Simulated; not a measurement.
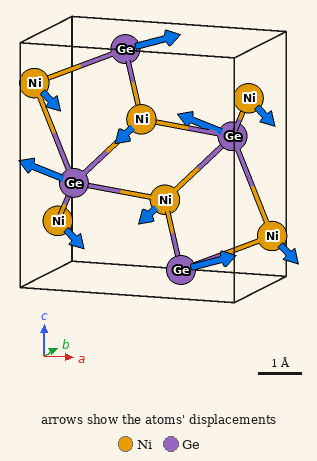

One vibrational mode of crystalline NiGe at the zone centre. The blue arrows are the displacements of the atoms (eigenvector over the root of the mass), of arbitrary overall length and sign. Style: ball-and-stick. Shown: the cell of the calculation, slightly off an axis.

These are results of DFT PBE, scalar-relativistic, plane waves, PAW, not measurements. Set-up: plane-wave cutoff 420 eV; k-point mesh 8 × 12 × 8; occupations fermi dirac; smearing width 0.15 eV; no spin polarisation.

The frequencies depend somewhat on the k-mesh and the smearing.

**Describe the mode and give its frequency.**

This is the B₁u mode at 16.4 meV, optical level 2 of 19, counted from below (close levels taken together), infrared-active by symmetry. The kinetic energy is shared as Ge 81 %, Ni 19 %. In this calculation the crystal has no gap, so free carriers would screen its infrared response.

The PBE phonon run behind this took 15 min (wall time) on 4 threads of Intel Xeon Platinum 8259CL (Skylake/Cascade Lake), with a peak memory of 5 GiB. The host was shared with other jobs. The program was a development build.
